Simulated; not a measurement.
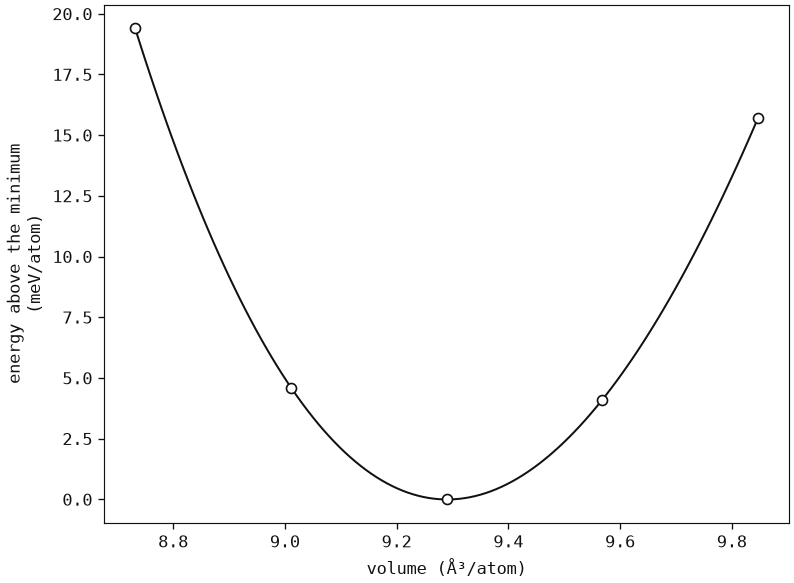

The figure shows the energy above the minimum against volume.

Calculation: third-order Birch-Murnaghan fit to density functional energies at scaled volumes of the given relaxed cell, shape and atoms relaxed at each volume; energies count from the fitted minimum; plane waves with PAW datasets, Γ-centred k mesh. Level: r2SCAN, no spin polarisation.

For which of these solids was it computed?
A. Si₂Mo, I4/mmm (No. 139)
B. Si₂Ni, Fm-3m (No. 225)
C. MgO, Fm-3m (No. 225)

Answer. C, MgO: energy above the minimum from 0.0 meV/atom to 19.4 meV/atom, V0 9.291 Å³/atom, B0 167 GPa. The others give: Si₂Mo, energy above the minimum from 0.0 meV/atom to 36.4 meV/atom, V0 13.36 Å³/atom, B0 217 GPa; Si₂Ni, energy above the minimum from 0.0 meV/atom to 26.3 meV/atom, V0 13.02 Å³/atom, B0 160 GPa.

For Si₂Ni, limits of the calculation: no spin polarisation, a magnetic state may lie lower.

Timing: 15 of the runs behind this (inputs of 2 to 3 atoms) needed 2.1 s to 2.5 min of wall time each (median 10 s), on one thread of various AMD EPYC, Arm Neoverse and Intel Xeon processors. The hosts were shared with other jobs. The program was a development build.
